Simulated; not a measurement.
System: Li₃Pb, space group Fm-3m (No. 225).

Starting cell:
```cif
data_structure
_symmetry_space_group_name_H-M 'P 1'
_symmetry_Int_Tables_number 1
_cell_length_a 4.6781
_cell_length_b 4.6781
_cell_length_c 4.6781
_cell_angle_alpha 60.000
_cell_angle_beta 60.000
_cell_angle_gamma 60.000
_cell_volume 72.39
loop_
_atom_site_label
_atom_site_type_symbol
_atom_site_fract_x
_atom_site_fract_y
_atom_site_fract_z
_atom_site_occupancy
Li1 Li 0.50000 0.50000 0.50000 1
Li2 Li 0.25000 0.25000 0.25000 1
Li3 Li 0.75000 0.75000 0.75000 1
Pb1 Pb 0.00000 0.00000 0.00000 1
```

Calculation: third-order Birch-Murnaghan fit to density functional energies at scaled volumes of the given relaxed cell, shape and atoms relaxed at each volume (as far as symmetry leaves them free); energies count from the fitted minimum; plane waves with PAW datasets, Γ-centred k mesh. Level: PBEsol, no spin polarisation.

wave cutoff 420 eV; k mesh 12×12×12; occupations Gaussian; smearing width 0.1 eV.

Predict the energy above the minimum and pressure against volume. The volume takes the values 15.927, 16.470, 17.012, 17.555, 18.098, 18.641, 19.184, 19.908 Å³/atom.

A third-order Birch–Murnaghan fit gives V0 = 18.12 Å³/atom, B0 = 27.1 GPa and B′ = 3.9. The energy above the minimum is 27.8 meV/atom at volume 15.927 Å³/atom and 12.8 meV/atom at 19.908 Å³/atom; the lowest computed point is at volume 18.098 Å³/atom (0.0 meV/atom). The pressure falls from 4.52 GPa at volume 15.927 Å³/atom to −2.12 GPa at 19.908 Å³/atom, and changes sign near 18.13 Å³/atom. The solid is metallic at every point.

| volume (Å³/atom) | energy above the minimum (meV/atom) | pressure (GPa) |
| --- | --- | --- |
| 15.927 | 27.8 | 4.52 |
| 16.470 | 14.9 | 3.13 |
| 17.012 | 6.4 | 1.95 |
| 17.555 | 1.6 | 0.92 |
| 18.098 | 0.0 | 0.04 |
| 18.641 | 1.2 | −0.72 |
| 19.184 | 4.8 | −1.38 |
| 19.908 | 12.8 | −2.12 |

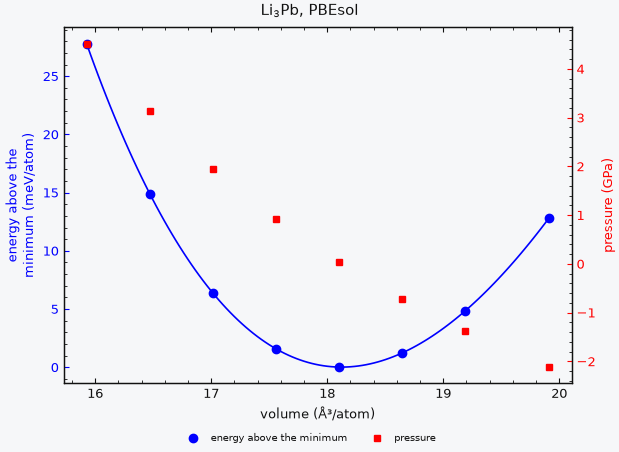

Wall time of the runs with 4 atoms in the input, where recorded: PBEsol single point (7 runs), 4.1 to 5.9 s each; PBEsol cell relaxation, 16 s. They ran on one thread of Arm Neoverse V1 or Arm Neoverse V2. Launch command of the longest: `dft run input.yaml --threads 1 --pin off --max-ram 3072MiB --backend cpu --events-out ev --progress --plain --runs-dir out`. This isn't a like-for-like benchmark. The hosts were shared, so the times are rough. The program was a development build.
